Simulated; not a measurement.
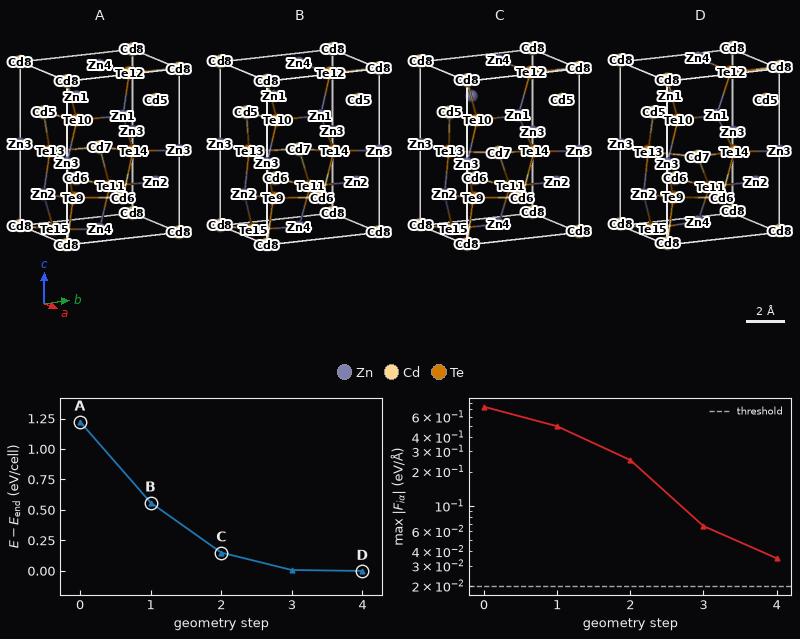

Frames of a relaxation of a defect cell of composition Zn$_{4}$Cd$_{4}$Te$_{7}$ (cell charge +2), marked on the history of the run. Style: ball-and-stick. Shown: the cell of the calculation (origin shifted), slightly off an axis.

Case: Te vacancy, atoms relaxed.

Computed with an electronic-structure code, DFT PBEsol, scalar-relativistic, plane waves, PAW. (plane-wave cutoff 420 eV; k-point mesh 4 × 4 × 4; occupations gaussian; smearing width 0.05 eV; no spin polarisation; atoms relaxed in a fixed cell; force threshold 0.02 eV/Å; at most 50 steps)

Q: What happens along the run?

A: The run was cut off at its time limit before it had confirmed the relaxation, so the last structure need not be the relaxed one. Over 4 geometry steps the energy falls by 1.224 eV per cell of the calculation. Largest force component: 0.74 eV/Å at the start, 0.035 eV/Å at the end. The largest move is that of Cd7, 0.58 Å along [1 −1 −2]. Largest moves by element: Cd 0.58 Å, Zn 0.57 Å, Te 0.12 Å. The cell doesn't change. Some distances before and after: Zn1–Te10 2.632 → 2.537 Å, Zn1–Te12 2.632 → 2.547 Å, Cd5–Te13 2.805 → 2.724 Å, Cd5–Te10 2.805 → 2.731 Å. Among the angles between lasting bonds that change: Zn4–Te11–Cd7 109.8° → 83.3°, Zn1–Te10–Cd5 109.8° → 83.8°, Zn4–Te12–Cd6 109.0° → 95.3°. Cost: 5.5 min on 4 threads of Intel(R) Xeon(R) Platinum 8375C CPU @ 2.90GHz (Ice Lake) (shared host), peak memory 3 GiB. From step 0 to 1: Zn1 moves most (0.19 Å), energy −0.664 eV per cell of the calculation. From step 1 to 2: Zn and Cd atoms move most (0.20 Å), energy −0.410 eV per cell of the calculation. From step 2 to 4: Cd7 moves most (0.24 Å), energy −0.151 eV per cell of the calculation.

Limits of the set-up: the periodic images lie only 7.7 Å apart, so the values are limited by the cell's size; the cell is charged, on a uniform background, and energies carry no finite-size correction.
